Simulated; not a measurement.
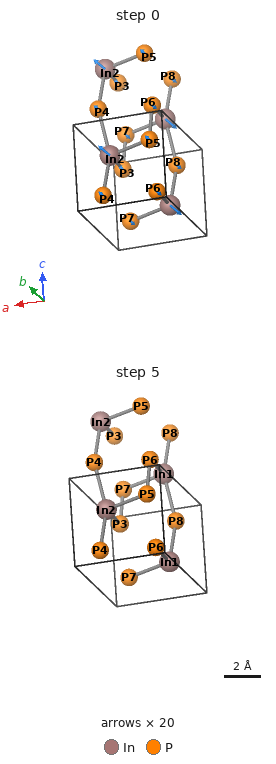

The structure of crystalline InP$_{3}$ (set up in R-3m) before (top) and after (bottom) a relaxation, at one scale. The blue arrows give the displacements (the part carried along by the change of the cell is left out), 20 times their true length.

Style: ball-and-stick. Shown: the cell of the calculation, repeated 1 × 1 × 2 with one cell outlined, from a free direction.

Level of theory: DFT PBE, scalar-relativistic, plane waves, PAW.

Input file:
```yaml
crystal:
  lattice:
    - [3.7245, 2.1503410776, 3.295]
    - [-3.7245, 2.1503410776, 3.295]
    - [0.0, -4.3006821552, 3.295]
  atoms:
    - { symbol: In, position: [0.2755, 0.2755, 0.2755] }
    - { symbol: In, position: [0.7245, 0.7245, 0.7245] }
    - { symbol: P, position: [0.7963, 0.2414, 0.7963] }
    - { symbol: P, position: [0.7963, 0.7963, 0.2414] }
    - { symbol: P, position: [0.2414, 0.7963, 0.7963] }
    - { symbol: P, position: [0.2037, 0.7586, 0.2037] }
    - { symbol: P, position: [0.7586, 0.2037, 0.2037] }
    - { symbol: P, position: [0.2037, 0.2037, 0.7586] }
basis:
  ecutwfc: 420
kpoints:
  mp_grid: { grid: [6, 6, 6] }
hamiltonian:
  xc: pbe
scf:
  occupations: { method: gaussian, width: 0.1 }
output:
  forces: true
  stress: true
  eigenvalues: true
relax:
  adjacent_minimum: "off"
  f_tol: 0.01
  max_steps: 80
  cell: { stress_tol: 0.05 }
```

Launched with:
```bash
dft run input.yaml --threads 2 --pin off --max-ram 4096MiB --backend cpu --events-out ev --progress --plain --runs-dir out
```

**Summarise the run.**

The energy falls by 70.5 meV per cell of the calculation in 4 accepted moves (5 points after the start). Largest force component: 0.17 eV/Å at the start, 0.0085 eV/Å at the end. The pressure goes from 3.09 to 0.04 GPa. The SCF was repeated once at an unchanged geometry on a basis and grid sized afresh for the cell, which shifted the energy by 2.1 meV per cell of the calculation at most. The largest moves relative to the cell, 0.044 Å, are those of In1 and In2. In1 goes along [−1 −1 −1]. By element the largest moves are In 0.044 Å, P 0.017 Å. The drawn cell changes as follows: a = b = c 5.418 → 5.512 Å (+1.7 %), α 86.9° → 86.1°, β 86.9° → 86.1°, γ 86.9° → 86.1°; the volume changes by +5.1 %. Near-neighbour distances that change, for instance: In1–P6 2.636 → 2.683 Å, In1–P6 (another image) 2.898 → 2.940 Å, P3–P7 2.205 → 2.220 Å. The space group stays R-3m (No. 166).

Timing: a run of the PBE cell relaxation behind this (8 atoms in its input) took 19 s (wall time) on 2 threads of Intel Xeon 6975P-C (Granite Rapids), with a peak memory of 0.64 GiB. The host was shared, so the time is rough. The program was a development build.
